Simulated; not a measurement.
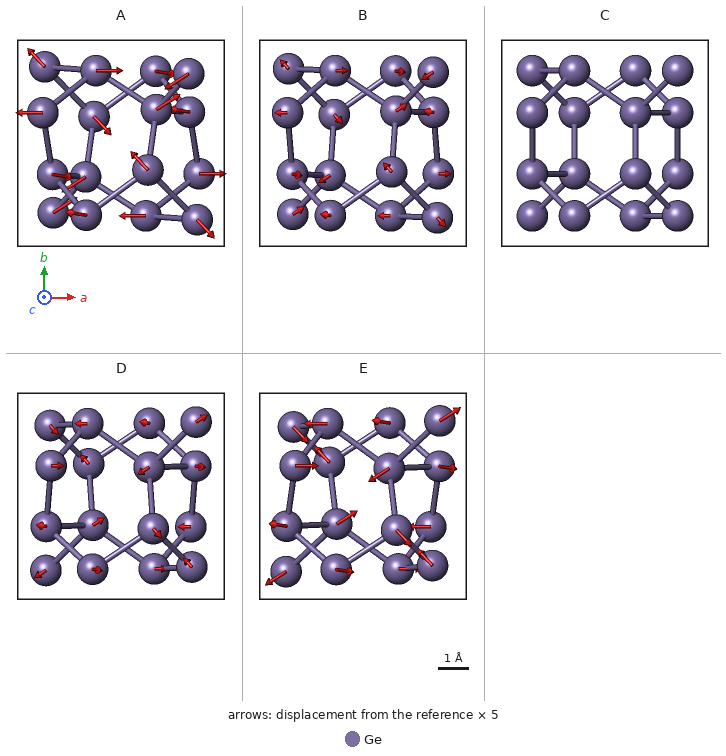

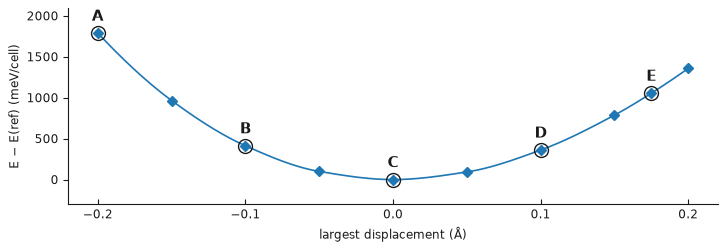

Energy scan for a crystal of Ge (Ia-3), in which a normal mode at the zone centre (one arbitrary combination within a set of 3 degenerate modes) is frozen in with the cell fixed, the amplitude being the largest displacement of an atom. The lettered frames are marked on the plot. A ball-and-stick model of the conventional cell (2 times the calculation's cell), seen along the c axis. Red arrows: displacements from the reference. Lengths and directions refer to the drawn axes.

Computed with an electronic-structure code, DFT PBEsol, scalar-relativistic, plane waves, PAW. Settings: plane-wave cutoff 420 eV; k-point mesh 8 × 8 × 8; occupations gaussian; smearing width 0.15 eV; no spin polarisation. Energies (free energies at the smearing named) are counted from the relaxed crystal.

### What does the scan show?

The harmonic wavenumber of the mode is 202 cm⁻¹, a stable vibration. Of the computed points the lowest is at the amplitude 0.00 Å, 0 meV/cell. At the ends of the scan the energy is 1789 meV/cell (−0.20 Å) and 1358 meV/cell (0.20 Å). The well is lopsided: at ±0.200 Å the energy is 1.3 times higher on the negative side. At the highest point the shortest interatomic distance is 2.10 Å, against 2.45 Å in the reference.

Wall times, where recorded: PBEsol single point (10 runs, 8 atoms), 11 to 32 s each; PBEsol phonon run, 69 s. They ran on 2 threads of AMD EPYC 9R45 (Zen 5) or Arm Neoverse V2. Launch command: `dft run input.yaml --threads 2 --pin off --max-ram 5120MiB --backend cpu --events-out ev --progress --plain --runs-dir out`. Each time covers all that its run computed. The hosts were shared, and the program was a development build.
